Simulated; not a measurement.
The coordinates of a crystal:

```xyz
10
Lattice="2.8947 0.0000 0.0000 -1.4473 2.5069 0.0000 0.0000 0.0000 15.3046" Properties=species:S:1:pos:R:3 pbc="T T T"
W     1.4473    0.8356    2.3668
W     0.0000    1.6713   12.9378
W     0.0000    1.6713   10.0191
W     1.4473    0.8356    5.2855
N     1.4473    0.8356   14.0530
N     0.0000    1.6713    1.2516
N     0.0000    1.6713    6.4007
N     1.4473    0.8356    8.9038
N     1.4473    0.8356   11.4784
N     0.0000    1.6713    3.8261
```

### Characterise the structure given above.

Formula: W2N3. The space group is P6_3/mmc (No. 194); the lattice is primitive hexagonal. In the cell are 4 W, 6 N, which makes 2 formula units. W is linked to seven W and six N (2.89 to 2.92 Å to W, 2.01 to 2.22 Å to N). N takes two kinds of site: 4f with three W in a trigonal pyramidal arrangement at 2.01 Å; 2c with six W in a trigonal prismatic arrangement at 2.22 Å. The bonds build W2N3 layers parallel to (001).

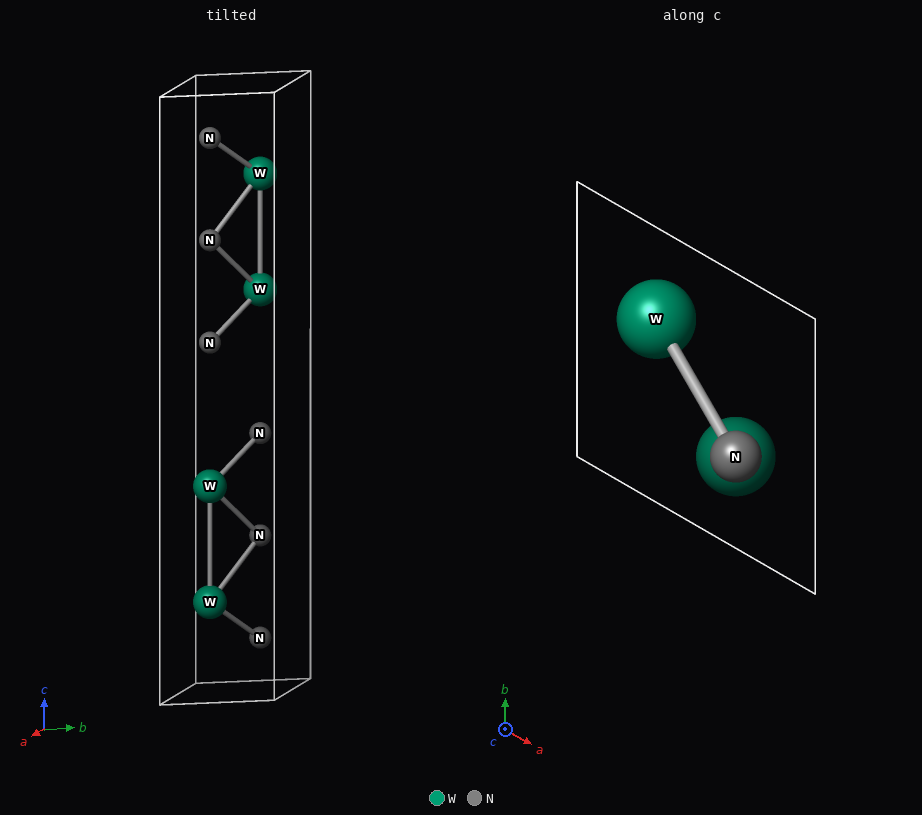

The figure gives a ball-and-stick picture of the atoms, viewed slightly off an axis and along the c axis. One conventional unit cell is framed, with atoms on its boundary repeated. Colours: tungsten teal, nitrogen grey.

The structure comes from a structure listed in the Materials Project. Earlier steps of the study may have refined or changed the cell and positions. It was the input of a calculation with the program.

A run of the PBE+D3(BJ) single point behind this (10 atoms in its input) took 52 s on 2 threads of Intel Xeon at 2.5 GHz (Skylake/Cascade Lake), with a peak memory of 0.72 GiB. Launch command: `dft run input.yaml --threads 2 --pin off --max-ram 5120MiB --backend cpu --events-out ev --progress --plain --runs-dir out`. The host was shared, so the time is rough. The program was a development build.
